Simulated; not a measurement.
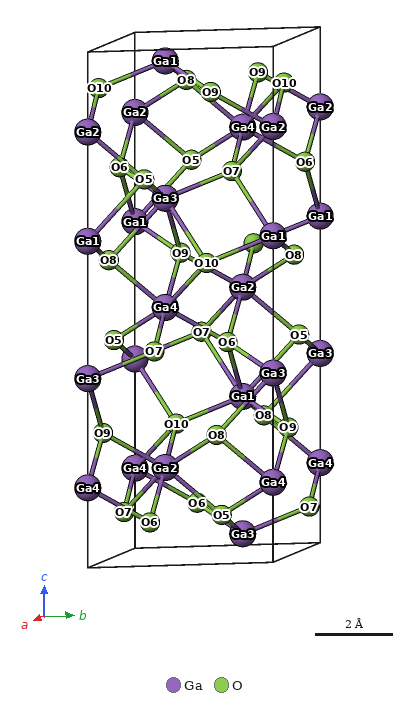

The structure (ball-and-stick view of the cell 3 times as large as that of the calculation, set on its symmetry axes, seen slightly off an axis; atoms are numbered from 1 in the order of the input). An atom can appear more than once, as a periodic image. Near neighbours in the periodic cell (some may lie outside the picture): Ga has 6 O at 1.91 to 2.21 Å; O has 4 Ga at 1.91 to 2.21 Å.

## Mending a single-point calculation on Ga$_{2}$O$_{3}$

System: Ga$_{2}$O$_{3}$ (10 atoms in the cell).
Method of the first run: DFT, PBE, plane waves, PAW.

The structure derives from an entry of the Crystallography Open Database. Text and figures count atoms from 1; the logs count them from 0 in places.

Input file, the first run:
```yaml
crystal:
  lattice:
    - [2.5287245564, 1.4599598033, 4.5410352127]
    - [-2.5287245564, 1.4599598033, 4.5410352127]
    - [0.0, -2.9199196066, 4.5410352127]
  atoms:
    - { symbol: GAx, position: [0.3668794591, 0.3668794591, 0.3668794591] }
    - { symbol: Ga, position: [0.1551419513, 0.1551419513, 0.1551419513] }
    - { symbol: Ga, position: [0.6331205409, 0.6331205409, 0.6331205409] }
    - { symbol: Ga, position: [0.8448580487, 0.8448580487, 0.8448580487] }
    - { symbol: O, position: [0.5560493852, 0.9497027188, 0.2440655989] }
    - { symbol: O, position: [0.2440655989, 0.5560493852, 0.9497027188] }
    - { symbol: O, position: [0.9497027188, 0.2440655989, 0.5560493852] }
    - { symbol: O, position: [0.4439506148, 0.0502972812, 0.7559344011] }
    - { symbol: O, position: [0.7559344011, 0.4439506148, 0.0502972812] }
    - { symbol: O, position: [0.0502972812, 0.7559344011, 0.4439506148] }
basis:
  ecutwfc: 420
kpoints:
  mp_grid: { grid: [6, 6, 6] }
hamiltonian:
  xc: pbe
scf:
  occupations: { method: gaussian, width: 0.05 }
  max_iter: 75
output:
  forces: true
  eigenvalues: true
  stress: true
```

Command:
```bash
dft run input.yaml --threads 2 --pin off --max-ram 5120MiB --backend cpu --events-out ev --progress --plain --runs-dir out
```

Hardware: 2 threads of Intel Xeon @ 2.50GHz (Skylake/Cascade Lake), 32 GiB of memory available, shared host.

Output (the first run):
```
Error: YAML parse error: error: line 7 column 17: `GAx` is not an element symbol (H … Og, case-exact)
 --> <input>:7:17
  |
5 |     - [0.0, -2.9199196066, 4.5410352127]
6 |   atoms:
7 |     - { symbol: GAx, position: [0.3668794591, 0.3668794591, 0.3668794591] }
  |                 ^ `GAx` is not an element symbol (H … Og, case-exact)
8 |     - { symbol: Ga, position: [0.1551419513, 0.1551419513, 0.1551419513] }
9 |     - { symbol: Ga, position: [0.6331205409, 0.6331205409, 0.6331205409] }
  |
```

Diagnose this run and give a change of the input that cures it.

This input holds a deliberate fault: an unknown element (`crystal.atoms[0].symbol`). The program refused the input: “YAML parse error: error: line 7 column 17: `GAx` is not an element symbol (H … Og, case-exact) --> <input>:7:17 | 5 | - [0.0, -2.9199196066, 4.5410352127] 6 | atoms: 7 | - { symbol: GAx, position: [0.3668794591, 0.3668794591, 0.3668794591] } | ^ `GAx` is not an element symbol (H … Og, case-exact) 8 | - { symbol: Ga, …”

A run of the same system that converges differs from this input as follows (lines with − go, lines with + come):
```diff
-    - { symbol: GAx, position: [0.3668794591, 0.3668794591, 0.3668794591] }
+    - { symbol: Ga, position: [0.3668794591, 0.3668794591, 0.3668794591] }
-  max_iter: 75
```

Output, shortened to warnings, some set-up lines, iterations and results (the second run):
```
Basis set: ecut = 420 eV, 1929 PW (Γ), exchange–correlation on 80×80×80 points (8 copies of the dense FFT grid, shifted against one another)
Symmetry: 6 space group operations
k-points: 40 of 216
Initial density: superposition of atomic densities (neutral atoms: chi_scale 0, normalization atom), corrected by the library's trained network
[...]
SCF iter   1: F=—  HF=-18539.574300 eV  |F-HF|=—  |Δ(HF+E_count)|=         —  Δρ=1.33e-3  dr2=6.66e-4  ethr=1.77e-3  ⟨swp⟩=6.1  Hψ=7908  notcnv=0  defer=10
SCF iter   2: F=—  HF=-18539.574575 eV  |F-HF|=—  |Δ(HF+E_count)|=   2.75e-4  Δρ=7.04e-4  dr2=1.65e-4  ethr=7.57e-7  ⟨swp⟩=2.4  Hψ=4393  notcnv=0  defer=73
SCF iter   3: F=—  HF=-18539.574974 eV  |F-HF|=—  |Δ(HF+E_count)|=   3.99e-4  Δρ=2.39e-4  dr2=3.16e-5  ethr=1.88e-7  ⟨swp⟩=2.0  Hψ=3604  notcnv=0  defer=20
SCF iter   4: F=—  HF=-18539.574982 eV  |F-HF|=—  |Δ(HF+E_count)|=   7.37e-6  Δρ=5.42e-5  dr2=1.89e-6  ethr=3.59e-8  ⟨swp⟩=2.0  Hψ=3491  notcnv=0  defer=20
SCF iter   5: F=—  HF=-18539.574984 eV  |F-HF|=—  |Δ(HF+E_count)|=   2.45e-6  Δρ=1.82e-5  dr2=2.42e-7  ethr=2.15e-9  ⟨swp⟩=2.0  Hψ=3460  notcnv=0  defer=20
SCF iter   6: F=-18539.574984 eV  HF=-18539.574984 eV  |F-HF|=6.36e-9  |Δ(HF+E_count)|=   3.77e-7  Δρ=3.48e-6  dr2=1.40e-8  ethr=1.14e-10  ⟨swp⟩=8.4  Hψ=8771  notcnv=0
SCF 1 converged in 6 iterations: F = -18539.574984 eV  dr2 = 1.40e-8
SCF converged after 6 iterations
Free energy (F): -18539.574984 eV
Harris-Foulkes:  -18539.574984 eV  (|F-HF|=6.36e-9)
Internal energy: -18539.574984 eV  (E = F + TS)
E sigma→0 (E₀):  -18539.574984 eV
Fermi energy:    9.776889 eV
--- Per-component energies (eV) ---
  E_band       = -39.678272
  E_kinetic    = 1517.818335
  E_local      = -8683.209527  (includes V_loc(G=0)·N_el)
  E_nonlocal   = 2022.434271
  E_hartree    = 3911.003639
  E_xc         = -711.579687
  E_vxc        = -789.324476  (∫ρ·V_xc dr)
  E_paw        = -8945.338361  (= ΣΔE_a)
  E_vpaw       = -1929.413377  (= ΣTr[D̂ρ^β])
  E_aug_tail   = 0.014516  (compensation charges beyond the density's cutoff)
  E_ewald      = -7650.718170
  E_smearing   = -0.000000  (= −TS)
  E_closure    = -0.000000  (closes the sum)
  Σ components = -18539.574984   (vs F -18539.574984, Δ=0.00e0)
--- Forces (eV/Å), atoms counted from 1 ---
  atom   1  Ga     0.00000000    -0.00000000    -0.65130935
  atom   2  Ga     0.00000000    -0.00000000    -0.93660327
  atom   3  Ga     0.00000000     0.00000000     0.65130935
  atom   4  Ga    -0.00000000     0.00000000     0.93660327
  atom   5  O      0.17189857    -0.04308727     0.02243877
  atom   6  O     -0.04863461     0.17041216     0.02243877
  atom   7  O     -0.12326396    -0.12732489     0.02243877
  atom   8  O     -0.17189857     0.04308727    -0.02243877
  atom   9  O      0.04863461    -0.17041216    -0.02243877
  atom  10  O      0.12326396     0.12732489    -0.02243877
  max |Σ_I F_I| component: 3.47e-18 eV/Å
--- Stress (GPa, compression-positive) ---
        1.398995       0.000000      -0.000000
       -0.000000       1.398995       0.000000
       -0.000000       0.000000       1.797078
  P = ⅓ Tr σ = 1.5317 GPa (15.317 kbar)
```

The two runs side by side:

| quantity | the first run | the second run |
| --- | --- | --- |
| outcome | refused | converged |
| free energy per atom (eV) | – | −1853.9575 |
| gap on the mesh (eV) | – | 2.38 |
| pressure (GPa) | – | 1.53 |
| volume per atom (Å³) | – | 10.06 |
| largest force (eV/Å) | – | 0.937 |
| SCF iterations | – | 6 |
| irreducible k-points | – | 40 |
| plane waves at Γ | – | 1929 |
